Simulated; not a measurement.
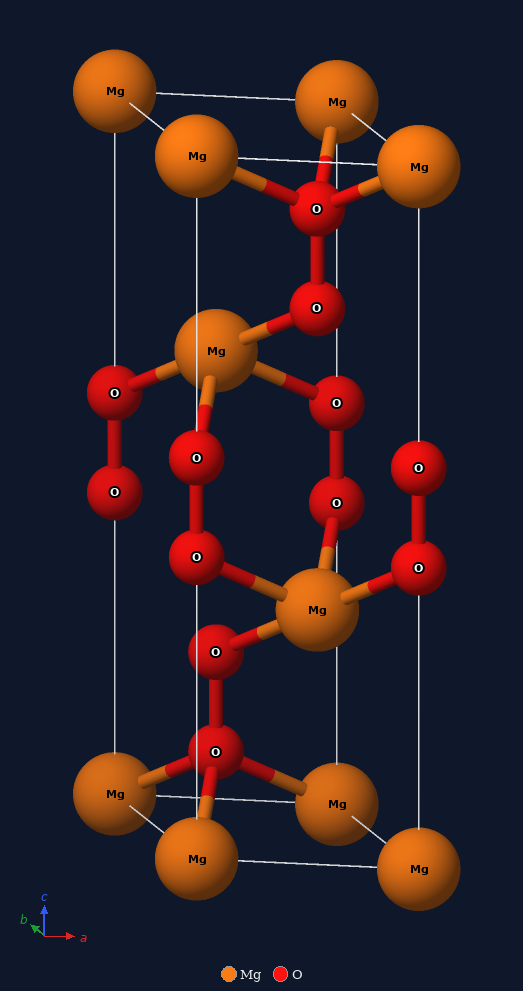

Ball-and-stick drawing of the structure, looking from a general direction. The lines enclose the conventional unit cell; boundary atoms appear with their images.

MgO2, space group R-3m (No. 166), a = 3.16 Å, b = 3.16 Å, c = 10.38 Å, α = 90.00°, β = 90.00°, γ = 120.00°.

Level of theory and settings: unnamed code, DFT r2SCAN, scalar-relativistic, plane waves, PAW, an energy cutoff of 500 eV, k-points about 0.22 Å⁻¹ apart, Gaussian smearing of 0.05 eV, no spin polarisation.

Q: How large a gap does the method give, if there is one?

A: An insulator at this level, with a gap of 3.16 eV on the k-mesh (the true edges may lie between mesh points, so the gap can be somewhat smaller).

Origin of the cell: a structure listed in the Materials Project. A relaxation with the program, DFT r2SCAN, scalar-relativistic, plane waves, PAW gave the geometry drawn.

Timing: the r2SCAN cell relaxation behind this (12 atoms in its input) took 4 min on 2 threads of virtual AMD Turin (Zen 5), with a peak memory of 1.1 GiB. The host was shared, and the program was a development build.
